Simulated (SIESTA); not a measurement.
## Os: 7 runs along one coordinate

System: Os (P6₃/mmc, 2 atoms in the cell).
Method: Kohn-Sham DFT of a periodic cell, PBEsol, PseudoDojo 0.4 standard, converted to PSML, no spin polarisation (SIESTA 5.4.2).

The 7 runs differ only in the geometry, by an even scaling of the cell at fixed fractional positions. The structure derives from an entry of the Crystallography Open Database.

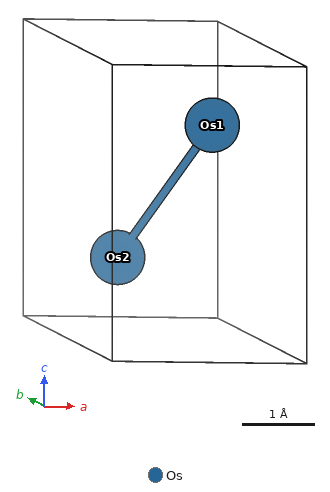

Figure 1. The structure of run 4 (ball-and-stick view of the cell of the calculation, seen slightly off an axis; atoms are numbered from 1 in the order of the input). An atom can appear more than once, as a periodic image.

## Input of run 4
```
SystemName                      Osmium
SystemLabel                     Os
NumberOfSpecies                 1
NumberOfAtoms                   2
%block ChemicalSpeciesLabel
  1  76 Os
%endblock ChemicalSpeciesLabel

LatticeConstant                 1.0 Ang
%block LatticeVectors
     2.7341000000     0.0000000000     0.0000000000
    -1.3670500000     2.3678000565     0.0000000000
     0.0000000000     0.0000000000     4.3197000000
%endblock LatticeVectors
AtomicCoordinatesFormat         Fractional
%block AtomicCoordinatesAndAtomicSpecies
     0.6666666667     0.3333333333     0.7500000000  1  Os
     0.3333333333     0.6666666667     0.2500000000  1  Os
%endblock AtomicCoordinatesAndAtomicSpecies

%block kgrid.MonkhorstPack
   11   0   0  0.0
    0  11   0  0.0
    0   0   6  0.0
%endblock kgrid.MonkhorstPack
XC.Functional                   GGA
XC.Authors                      PBEsol
PAO.BasisSize                   DZP
PAO.EnergyShift                 0.003 Ry
Mesh.Cutoff                     800 Ry
OccupationFunction              FD
ElectronicTemperature           0.05 eV
MaxSCFIterations                120
SCF.MustConverge                false
SCF.Mixer.Method                Pulay
SCF.Mixer.Weight                0.25
SCF.Mixer.History               8
SCF.DM.Tolerance                5.0e-05
SCF.H.Tolerance                 1.0e-03 eV
WriteForces                     true
Charge.Mulliken                 end
Charge.Hirshfeld                end
Charge.Voronoi                  end
SaveRho                         true
SaveElectrostaticPotential      true
%block PAO.Basis
  Os 5
  n=5 0 2
    2.873 0.000
  n=6 0 2
    7.312 0.000
  n=5 1 2
    3.428 0.000
  n=6 1 1
    7.312
  n=5 2 2
    5.877 0.000
%endblock PAO.Basis
```

Command:
```bash
siesta Os.fdf > Os.out 2>&1
```

Lattice vectors (Å) and fractional positions of run 4:
```
   2.734100    0.000000    0.000000
  -1.367050    2.367800    0.000000
   0.000000    0.000000    4.319700
Os  0.666667  0.333333  0.750000
Os  0.333333  0.666667  0.250000
```

Run 5 has the same physical settings and fractional positions; its lattice vectors (Å) are:
```
   2.752207    0.000000    0.000000
  -1.376104    2.383481    0.000000
   0.000000    0.000000    4.348308
```

## Results, with one run withheld

| run | volume per atom (Å³) | free energy per atom, from the lowest run given (meV) | pressure (GPa) |
| --- | --- | --- | --- |
| 1 | 13.143 | 90.47 | 34.37 |
| 2 | 13.423 | 41.21 | 22.33 |
| 3 | 13.703 | 11.83 | 11.58 |
| 4 | 13.982 | 0.00 | 2.29 |
| 5 | 14.262 | ? | ? |
| 6 | 14.542 | 20.29 | −13.42 |
| 7 | 14.821 | 49.80 | −20.17 |

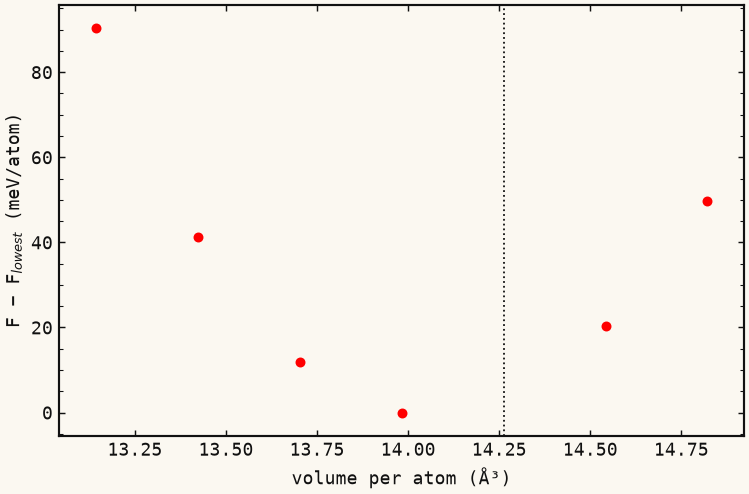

Figure 2. Free energy per atom of the runs given; the dotted line marks run 5.

Estimate the energy of run 5 from the others.

A cubic polynomial in V^(−2/3) (the Birch–Murnaghan form), fitted to the 6 runs given, misses them by at most 0.16 meV per atom. With x = V^(−2/3) − 0.17285 Å⁻², it reads F = 1.2401 + 3347.9 x + 1.4566e+06 x² + 3.9485e+06 x³ (meV per atom). At run 5 it gives 3.26 meV per atom, and the run itself gives 3.29. The slope of the fit gives a pressure −dF/dV of −6.05 GPa there, and the run prints −5.99 GPa. The two needn't agree exactly: the fit is approximate, and the printed stress carries an error of its own. The fit has its minimum at 14.056 Å³ per atom, where V d²F/dV² gives 431 GPa. Cell shape and fractional positions are held, so this is the stiffness under even scaling; the relaxed bulk modulus wasn't computed.

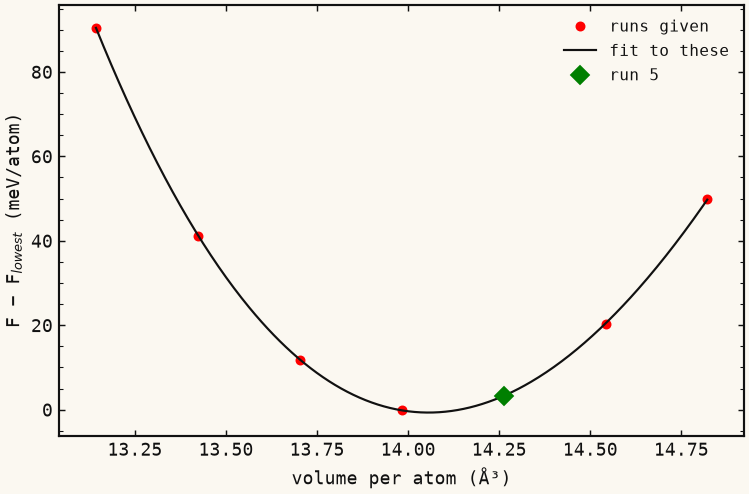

Figure 3. The fit and the withheld run.

## Some lines of the output (run 5)
```
[...]
outcell: Cell volume (Ang**3)        :     28.5242
stepf: Fermi-Dirac step function
siesta: Etot    =     -5503.729928
siesta: FreeEng =     -5503.743161
        iscf     Eharris(eV)        E_KS(eV)     FreeEng(eV)     dDmax    Ef(eV) dHmax(eV)
siesta: E_KS(eV) =            -5504.7196
siesta: E_KS - E_eggbox =     -5504.7196
siesta: Etot    =     -5504.719644
siesta: FreeEng =     -5504.733243
siesta:         Fermi =      -4.414494
siesta: Cell volume =         28.524181 Ang**3
    Orbital volume contribution        =           1.920189 eV
```

Notes: Points of doubt noted for this run: mulliken charges mean little with such far-reaching orbitals. Spin–orbit coupling is left out, which matters for Os. With a small basis of atomic orbitals these values can differ much from converged plane-wave results.

Cost: 7 timed runs behind this (PBEsol single point; inputs of 2 atoms) needed 57 to 64 s of wall time each (median 59 s), on one thread of Arm Neoverse V1. The hosts were shared, so the times are rough.
